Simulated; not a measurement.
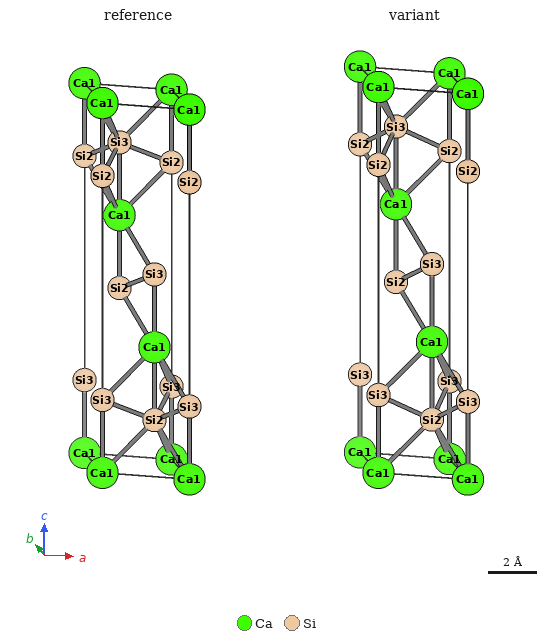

Left: a symmetric starting cell of CaSi$_{2}$. Right: the same structure after one change, at the same scale. The picture is a ball-and-stick view of the conventional cell (3 times the calculation's cell), seen slightly off an axis. Lengths and directions refer to the drawn axes.

The calculation used an electronic-structure code, DFT PBE, scalar-relativistic, plane waves, PAW. (plane-wave cutoff 420 eV; k-point mesh 15 × 15 × 15; occupations gaussian; smearing width 0.1 eV; no spin polarisation)

Question: What was changed?

Answer: The cell is strained by +4.3 % along c and +2.8 % across it (volume +10.3 %) and the Si atoms are displaced by 0.08 Å relative to the cell: Si3 0.08 Å along +c. No relaxation follows. The starting cell wasn't computed here and needn't be at equilibrium, so the pressure needn't be due to the change alone.

Question: How do the computed properties respond?

Answer: Some distances before and after: Ca–Si 3.117 → 3.329 Å, Si–Si 2.413 → 2.553 Å, Ca–Si 3.096 → 3.153 Å. The space group stays R-3m (No. 166). The pressure is −5.6 GPa (not all of it need come from the change, since the unchanged cell can be under pressure at this level too). The principal stresses (compression positive) are −7.9 GPa along c and −4.4 GPa across it. The largest forces, 1.2 eV/Å, act on Si2 and Si3; on Si3 it points along −c. The forces point straight back along the displacements (cosine −1.00).

Run time: the PBE single point behind this (3 atoms in its input) needed 34 s on one thread (processor not recorded). Command: `dft run input.yaml --threads 1 --pin off --max-ram 1331MiB --backend cpu --events-out ev --progress --plain --runs-dir out`. The program was a development build.
